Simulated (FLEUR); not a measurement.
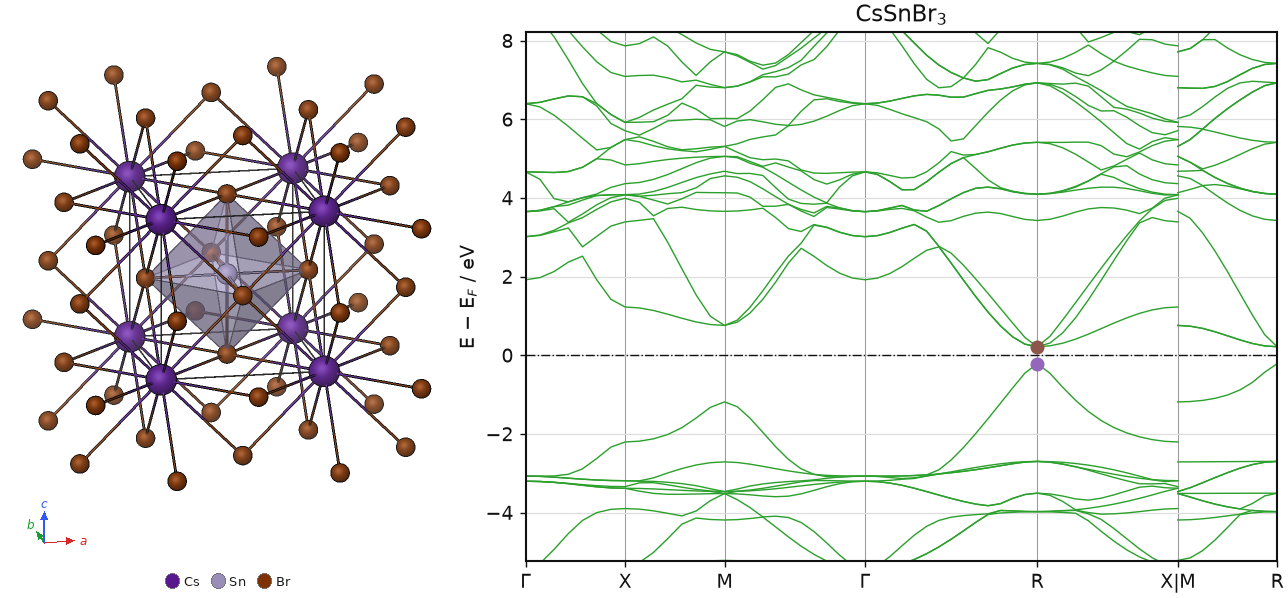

Band structure of cubic perovskite-type CsSnBr$_{3}$, space group Pm-3m, 5 atoms in the cell (cubic a = 5.839 Å), beside the structure. Method: PBEsol, all-electron, no spin polarisation, no spin-orbit coupling, 5×5×5 k mesh (FLEUR). Energies are counted from the Fermi level, put mid-gap where there is a gap.

The material is gapped. The gap along this path is 0.43 eV and direct: both edges lie at R. The top valence level at R is a single band, not degenerate (spin aside). The top valence band spans 2.9 eV and the lowest conduction band 2.5 eV. The direct gaps are 0.43 eV at R, 1.94 eV at M and 3.43 eV at X.

Spin-orbit coupling is left out, which matters for Sn and Br. LDA, GGA and most meta-GGA functionals understate gaps. The cell is a database's computed one.

The PBEsol band structure behind this (5 atoms in its input) took 64 s on 4 MPI ranks of AMD EPYC 9R45 (Zen 5). The host was shared with other jobs, which can slow a run.
